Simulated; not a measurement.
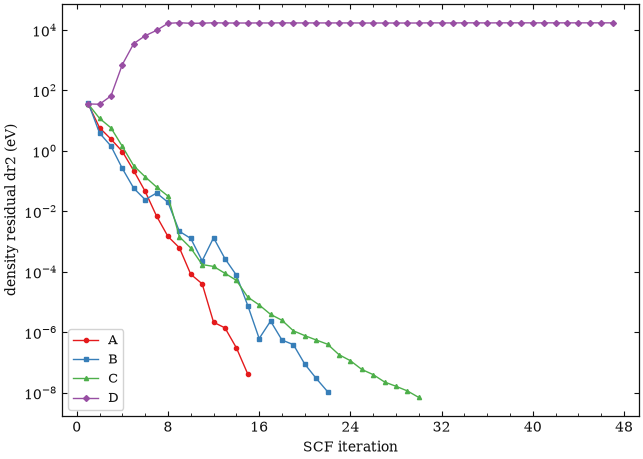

Convergence of one system under several settings.
System: Mn$_{3}$O$_{4}$ (I4_1/amd, 14 atoms in the cell).
Method: DFT, r2SCAN, PAW, plane waves, scalar-relativistic; cutoff 500 eV, 3×3×4 k-mesh, Gaussian smearing of 0.05 eV, collinear spins.

A: default SCF settings
B: Broyden, beta 0.4, magnetisation mixing 0.1
C: Broyden, beta 0.1, history 3, no preconditioner
D: linear mixing, beta 0.5, no preconditioner

Q: How did each run end?

A: Run A converged in 15 iterations. Run B converged in 22 iterations. Run C converged in 30 iterations. Run D was cut off by the time limit at iteration 47 (the residual grew by about 3 orders of magnitude and ended in a two-step oscillation of the energy, not drawn).

Q: Which is quickest by iteration count?

A: Run A (default SCF settings), with 15 against 22 for the next.

The converged runs agree in energy within 1 meV per atom.

Run times: 4 timed runs behind this (inputs of 14 atoms; 1 unconverged or failed) lasted 45 s to 12 min of wall time each, on 2 threads of Arm Neoverse V2. The hosts were shared with other jobs. The program was a development build.
